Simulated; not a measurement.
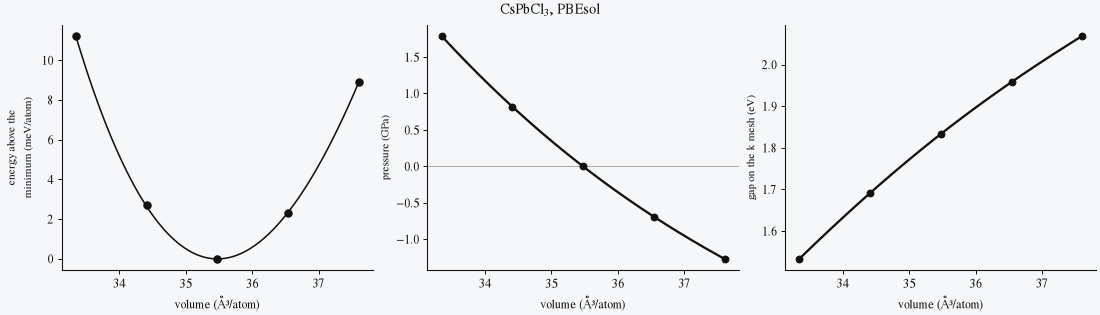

The figure shows the energy above the minimum, pressure and gap on the k mesh against volume for CsPbCl₃, space group Pm-3m (No. 221).

Structure:
```xyz
5
Lattice="5.6187 0.0000 0.0000 0.0000 5.6187 0.0000 0.0000 0.0000 5.6187" Properties=species:S:1:pos:R:3 pbc="T T T"
Cs    0.0000    0.0000    0.0000
Pb    2.8093    2.8093    2.8093
Cl    2.8093    2.8093    0.0000
Cl    0.0000    2.8093    2.8093
Cl    2.8093    0.0000    2.8093
```

Calculation: third-order Birch-Murnaghan fit to density functional energies at scaled volumes of the given relaxed cell, shape and atoms relaxed at each volume (as far as symmetry leaves them free); energies count from the fitted minimum; plane waves with PAW datasets, Γ-centred k mesh. Level: PBEsol, no spin polarisation.

- wave cutoff: 420 eV
- k mesh: 6×6×6
- occupations: Gaussian
- smearing width: 0.02 eV

Q: How stiff is the solid, and where is its volume at rest?

A: A third-order Birch–Murnaghan fit gives V0 = 35.48 Å³/atom, B0 = 25 GPa and B′ = 4.7.

Q: How does the pressure vary with volume?

A: It falls from 1.79 GPa at volume 33.347 Å³/atom to −1.27 GPa at 37.604 Å³/atom, and changes sign near 35.5 Å³/atom.

Wall times with 5 atoms in the input, where recorded: PBEsol single point (4 runs), 4.3 to 6.2 s each on 2 threads of Intel Xeon Platinum 8259CL (Skylake/Cascade Lake); PBEsol cell relaxation, 11 s on 2 threads of Arm Neoverse V2. The times give a sense of scale, and aren't a controlled comparison. The hosts were shared, and the program was a development build.
